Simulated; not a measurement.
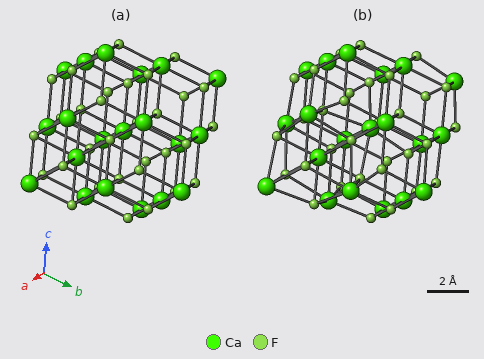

The structure of a defect cell of composition Ca17F32 before (left) and after (right) a relaxation, at one scale.

The picture is a ball-and-stick view of the atoms within 5.8 Å of the atom that moves most (axes of the cell of the calculation (origin shifted)), seen slightly off an axis.

Case: Ca interstitial, charge +0, atoms relaxed at the host's cell.

Theory: DFT PBE, scalar-relativistic, plane waves, PAW. (plane-wave cutoff 420 eV; k-point mesh 2 × 2 × 2; occupations gaussian; smearing width 0.01 eV; mesh shifted by (0.5, 0.5, 0.5); no spin polarisation; atoms relaxed in a fixed cell; force threshold 0.025 eV/Å; at most 45 steps)

Q: Describe what moved and what it gained.

A: The largest moves, 0.30 Å, are those of Ca atoms. By element the largest moves are Ca 0.30 Å, F 0.06 Å. The cell doesn't change. Some distances before and after: Ca–Ca 2.756 → 3.052 Å, Ca–F 2.387 → 2.557 Å, Ca–F 2.387 → 2.277 Å, Ca–F 2.387 → 2.436 Å. Bond angles that change, for instance: Ca–F–Ca 109.5° → 103.0°, Ca–F–Ca 70.5° → 77.0°, Ca–F–Ca 109.5° → 115.7°. Over 4 accepted moves (5 points after the start) the energy falls by 1.346 eV per cell of the calculation. The largest force component goes from 1.9 to 0.012 eV/Å. The line search rejected the trial step at point 4 of the run, counted from 0.

Time and hardware: a run of the PBE relaxation behind this (49 atoms in its input) took 1.7 min on 4 threads of Arm Neoverse V1, with a peak memory of 1.6 GiB. Launch command: `dft run input.yaml --threads 4 --pin off --max-ram 6144MiB --backend cpu --events-out ev --progress --plain --runs-dir out`. The machine was shared with other jobs. The program was a development build.
